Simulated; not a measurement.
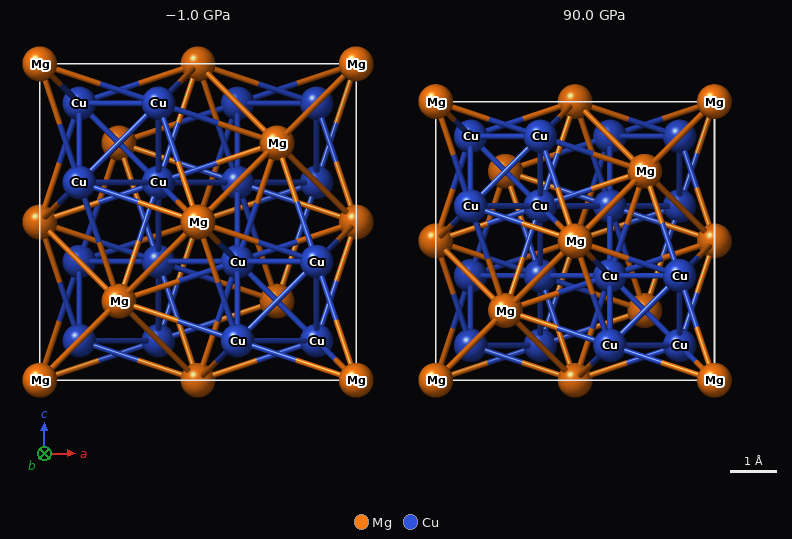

A crystal of MgCu2 (set up in Fd-3m), relaxed (cell and atoms) at several target pressures. The picture shows the first and the last member. A ball-and-stick model of the conventional cell (4 times the calculation's cell), seen along the b axis. Lengths and directions refer to the drawn axes.

Computed with an electronic-structure code: DFT r2SCAN, scalar-relativistic, plane waves, PAW. (plane-wave cutoff 500 eV; k-point mesh 10 × 10 × 10; occupations gaussian; smearing width 0.1 eV; no spin polarisation; cell and atoms relaxed; force threshold 0.008 eV/Å)

```json
{"pressure (GPa)": "−1.0", "volume (Å³/atom)": "14.180", "a (Å)": "6.982"}
{"pressure (GPa)": "0.0", "volume (Å³/atom)": "14.037", "a (Å)": "6.958"}
{"pressure (GPa)": "1.0", "volume (Å³/atom)": "13.905", "a (Å)": "6.936"}
{"pressure (GPa)": "4.0", "volume (Å³/atom)": "13.548", "a (Å)": "6.876"}
{"pressure (GPa)": "12.0", "volume (Å³/atom)": "12.790", "a (Å)": "6.746"}
{"pressure (GPa)": "25.0", "volume (Å³/atom)": "11.906", "a (Å)": "6.586"}
{"pressure (GPa)": "50.0", "volume (Å³/atom)": "?", "a (Å)": "?"}
{"pressure (GPa)": "90.0", "volume (Å³/atom)": "9.687", "a (Å)": "6.149"}
```

**One row is withheld. What does the calculation give there?**

Murnaghan's form V = V₀(1 + B′P/B₀)^(−1/B′), with V₀ = 14.037 Å³ from the row at zero pressure, fits the other rows with B₀ = 107 GPa and B′ = 3.94 (largest miss 0.012 Å³). At 50.0 GPa it gives 14.037 × (1 + 3.94 × 50.0/107)^(−1/3.94) = 10.769 Å³ per atom. The calculation gives 10.788 Å³/atom (a = 6.374 Å). The estimate is 0.019 Å³/atom too low. From the first member to the last: Mg–Mg 3.023 → 2.663 Å, Cu–Mg 2.894 → 2.549 Å, Cu–Cu 2.468 → 2.174 Å.

The whole series:

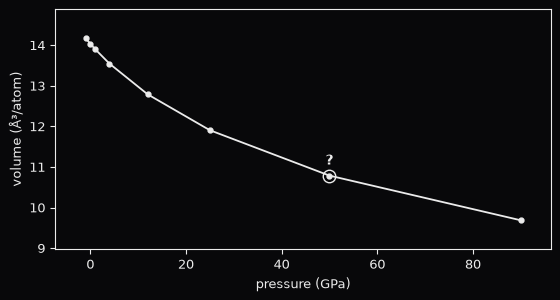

Whether another phase lies lower wasn't checked.

Timing: 8 of the runs behind this (inputs of 6 atoms) took 64 s to 2.2 min of wall time each (median 1.8 min), on one thread of Arm Neoverse V1 or Arm Neoverse V2. For example: r2SCAN cell relaxation, 2.1 min. Launch command: `dft run input.yaml --threads 1 --pin off --max-ram 2560MiB --backend cpu --events-out ev --progress --plain --runs-dir out`. The hosts were shared, so the times are rough. The program was a development build.
